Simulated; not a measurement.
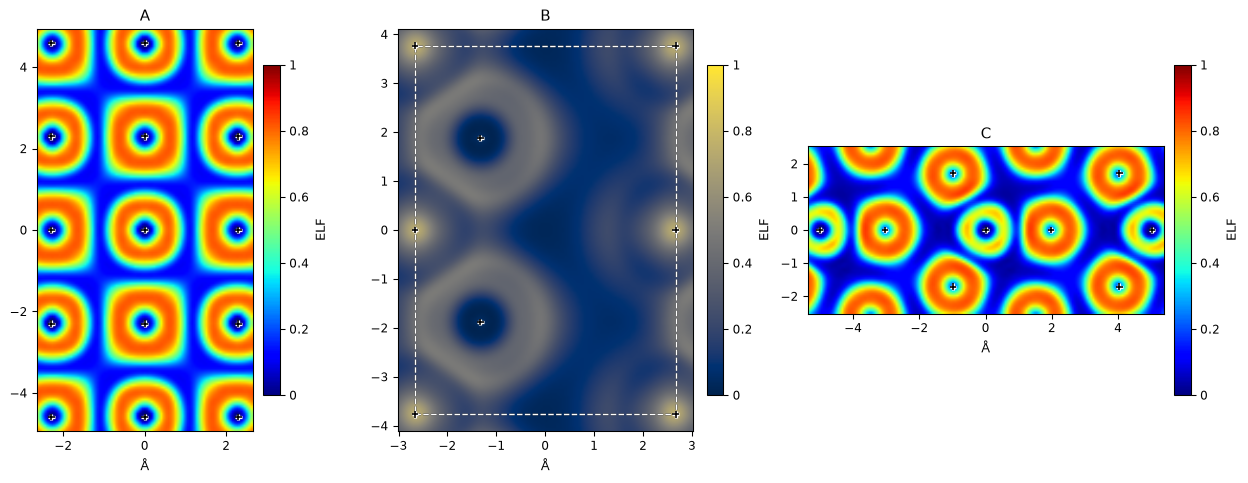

The electron localisation function of 3 systems, each on a plane through atoms (crosses mark nuclei in the plane).

The calculation used DFT PBE, scalar-relativistic, plane waves, PAW.

System 1: TiO, the (001) plane of the conventional cell. Space group P-62m; a cell that goes back to a database of computed crystals (as listed there, or changed since), not necessarily the ambient phase; computed without spin polarisation.

System 2: ZrN, the (100) plane of the conventional cell. Space group Fm-3m.

```cif
data_structure
_symmetry_space_group_name_H-M 'P 1'
_symmetry_Int_Tables_number 1
_cell_length_a 4.5947
_cell_length_b 4.5947
_cell_length_c 4.5947
_cell_angle_alpha 90.000
_cell_angle_beta 90.000
_cell_angle_gamma 90.000
_cell_volume 97.00
loop_
_atom_site_label
_atom_site_type_symbol
_atom_site_fract_x
_atom_site_fract_y
_atom_site_fract_z
_atom_site_occupancy
Zr1 Zr 0.00000 0.00000 0.00000 1
Zr2 Zr 0.50000 0.50000 0.00000 1
Zr3 Zr 0.50000 0.00000 0.50000 1
Zr4 Zr 0.00000 0.50000 0.50000 1
N1 N 0.50000 0.00000 0.00000 1
N2 N 0.00000 0.50000 0.00000 1
N3 N 0.00000 0.00000 0.50000 1
N4 N 0.50000 0.50000 0.50000 1
```

System 3: NiGe, the (101) plane of the conventional cell. Space group F-43m; started from the zinc blende prototype, which need not be the ambient phase; computed without spin polarisation.

```
Ni Ge
1.0
     5.32621    0.00000    0.00000
     0.00000    0.00000   -5.32621
     0.00000    5.32621    0.00000
Ni Ge
4 4
Direct
  0.50000 0.50000 0.00000
  0.00000 0.50000 0.50000
  0.00000 0.00000 0.00000
  0.50000 0.00000 0.50000
  0.25000 0.75000 0.25000
  0.75000 0.75000 0.75000
  0.75000 0.25000 0.25000
  0.25000 0.25000 0.75000
```

Question: Which map belongs to which system?

Answer: Panel A is system 2, ZrN: the plane holds Zr and N. Zr–N (2.30 Å): the ELF peaks at about 0.80 in the valence shell of N, 0.6 Å from its nucleus, and drops to about 0.15 between the two atoms: no shared electron pair shows on this line. Panel B is system 3, NiGe: the plane holds Ni and Ge. Ni–Ge (2.31 Å): the ELF is about 0.45 at the midpoint. Panel C is system 1, TiO: the plane holds Ti and O. Ti–O (1.97 Å): the ELF peaks at about 0.85 in the valence shell of O, 0.6 Å from its nucleus, and is about 0.20 at the midpoint (no localised pair shows between them).

Wall time of the runs: PBE single point (8 atoms), 1.7 s on 2 threads; PBE cell relaxation (2 runs, 2 to 6 atoms), 5.7 s to 3.1 min each on 1 to 2 threads. They ran on AMD EPYC 9R45 (Zen 5) or Intel Xeon at 2.5 GHz (Skylake/Cascade Lake). Launch command of the longest: `dft run input.yaml --threads 2 --pin off --max-ram 5120MiB --backend cpu --events-out ev --progress --plain --runs-dir out`. Each time covers all that its run computed. The hosts were shared, and the program was a development build.
